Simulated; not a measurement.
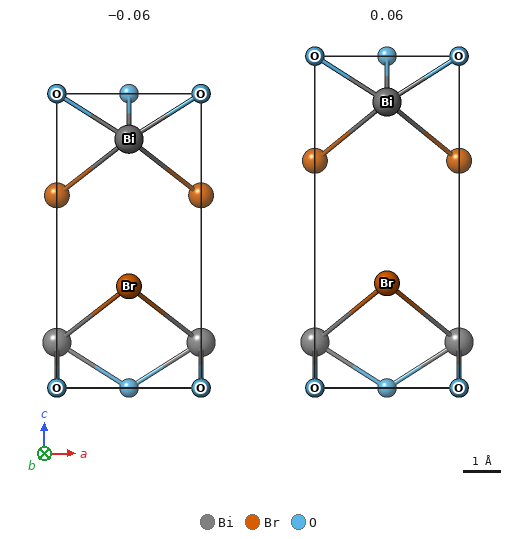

Solid BiBrO (set up in P4/nmm), under strain along c alone (the other axes held, atoms relaxed), with energies (extrapolated to zero smearing) counted from the relaxed crystal, which is the row at zero. The picture shows the first and the last member. A ball-and-stick model of the cell of the calculation, seen along the b axis.

Computed with an electronic-structure code: DFT r2SCAN, scalar-relativistic, plane waves, PAW. Set-up: plane-wave cutoff 500 eV; k-point mesh 6 × 6 × 4; occupations gaussian; smearing width 0.02 eV; no spin polarisation; atoms relaxed in a fixed cell; force threshold 0.008 eV/Å.

| strain | energy (meV/atom) | a (Å) | c (Å) | band gap (eV) |
| --- | --- | --- | --- | --- |
| −0.06 | 6.40 | 3.926 | 8.015 | 2.51 |
| −0.04 | 2.60 | 3.926 | 8.185 | 2.55 |
| −0.02 | 0.62 | 3.926 | 8.356 | 2.59 |
| 0.0 | 0.00 | 3.926 | 8.526 | 2.63 |
| 0.02 | 0.36 | 3.926 | 8.697 | 2.67 |
| 0.04 | ? | ? | ? | ? |
| 0.06 | 2.68 | 3.926 | 9.038 | 2.73 |

**Fill in the missing row.**

A parabola through three neighbouring rows (0.0, 0.02, 0.06) gives, with Lagrange weights, (−0.3333)(0.00) + (1.0000)(0.36) + (0.3333)(2.68) = 1.25 meV/atom. The calculation gives 1.34 meV/atom (a = 3.926 Å, c = 8.867 Å). The estimate is 0.09 meV/atom too low. For the gap a parabola through the rows 0.0, 0.02, 0.06 gives 2.70 eV, and the calculation 2.70 eV (semilocal gaps, lower than measured ones as a rule). From the first member to the last: Bi–Br 3.169 → 3.205 Å, Bi–O 2.322 → 2.327 Å.

The whole series:

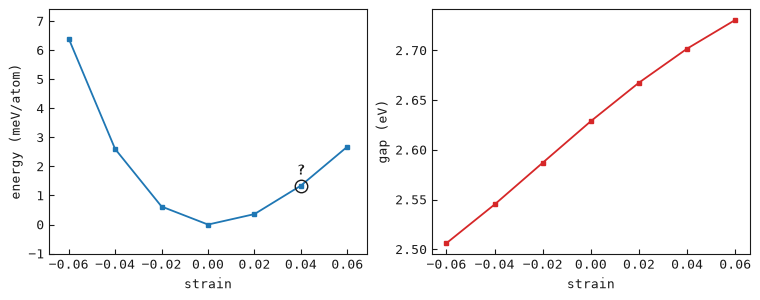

Whether another phase lies lower wasn't checked.

Limits of the set-up: without a dispersion correction the spacing of layers or molecules that only dispersion holds together is unreliable.

Wall time of the runs with 6 atoms in the input, where recorded: r2SCAN single point, 15 s; r2SCAN relaxation (6 runs), 62 to 91 s each. They ran on one thread of Arm Neoverse V2. Launch command: `dft run input.yaml --threads 1 --pin off --max-ram 2560MiB --backend cpu --events-out ev --progress --plain --runs-dir out`. The times give a sense of scale, and aren't a controlled comparison. The hosts were shared, and the program was a development build.
